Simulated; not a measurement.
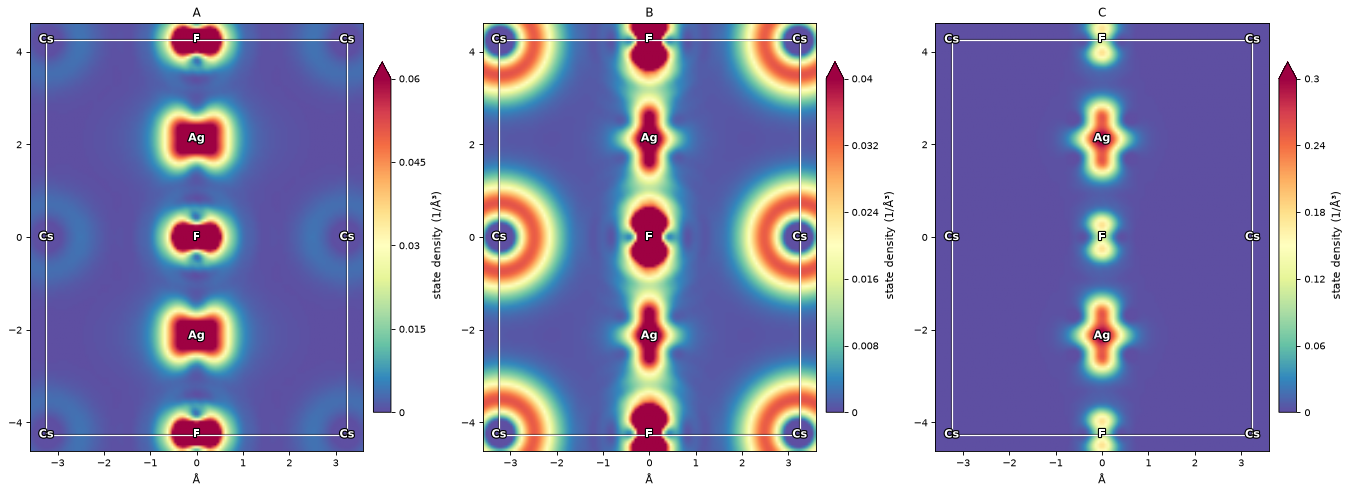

CsAgF3: densities of the states in three energy windows, on the (010) plane of the conventional cell.

Space group I4/mcm; the calculation finds a residual pressure of about 2 GPa at this fixed cell. It comes out metallic at this level (no spin, no Hubbard term), which in such compounds can be an artefact.

The calculation used DFT PBE, scalar-relativistic, plane waves, PAW.

Core electrons are frozen (PAW), so the fields are smoothed inside the atomic spheres.

```yaml
crystal:
  lattice:
    - [6.48900, 0.00000, 0.00000]
    - [0.00000, 6.48900, 0.00000]
    - [0.00000, 0.00000, 8.52000]
  atoms:
    - { symbol: Cs, position: [0.00000, 0.00000, 0.25000] }
    - { symbol: Cs, position: [0.50000, 0.50000, 0.75000] }
    - { symbol: Cs, position: [0.00000, 0.00000, 0.75000] }
    - { symbol: Cs, position: [0.50000, 0.50000, 0.25000] }
    - { symbol: Ag, position: [0.00000, 0.50000, 0.00000] }
    - { symbol: Ag, position: [0.50000, 0.00000, 0.50000] }
    - { symbol: Ag, position: [0.50000, 0.00000, 0.00000] }
    - { symbol: Ag, position: [0.00000, 0.50000, 0.50000] }
    - { symbol: F, position: [0.23000, 0.73000, 0.00000] }
    - { symbol: F, position: [0.73000, 0.23000, 0.50000] }
    - { symbol: F, position: [0.27000, 0.23000, 0.00000] }
    - { symbol: F, position: [0.77000, 0.73000, 0.50000] }
    - { symbol: F, position: [0.77000, 0.27000, 0.00000] }
    - { symbol: F, position: [0.27000, 0.77000, 0.50000] }
    - { symbol: F, position: [0.23000, 0.27000, 0.50000] }
    - { symbol: F, position: [0.73000, 0.77000, 0.00000] }
    - { symbol: F, position: [0.00000, 0.50000, 0.25000] }
    - { symbol: F, position: [0.50000, 0.00000, 0.75000] }
    - { symbol: F, position: [0.50000, 0.00000, 0.25000] }
    - { symbol: F, position: [0.00000, 0.50000, 0.75000] }
```

### Match the panels to the energy ranges (zero at the Fermi level): −6.8 to −4.6 eV, −4.6 to −2.3 eV and −1.2 to 0.0 eV.

Panel A: −4.6 to −2.3 eV, the middle third of the occupied valence band, mainly F 2p (70 %) and Ag 4d (25 %).
Panel B: −6.8 to −4.6 eV, the lower third of the occupied valence band, mainly Cs 5p (55 %), F 2p (30 %) and Ag 4d (15 %).
Panel C: −1.2 to 0.0 eV, the filled states just under the Fermi level, mainly Ag 4d (55 %) and F 2p (40 %).
The characters are Löwdin shares on a minimal set of atomic orbitals.

Run time: 20 s on 2 threads of Arm Neoverse N1, with other jobs on the host, peak memory 0.6 GiB.
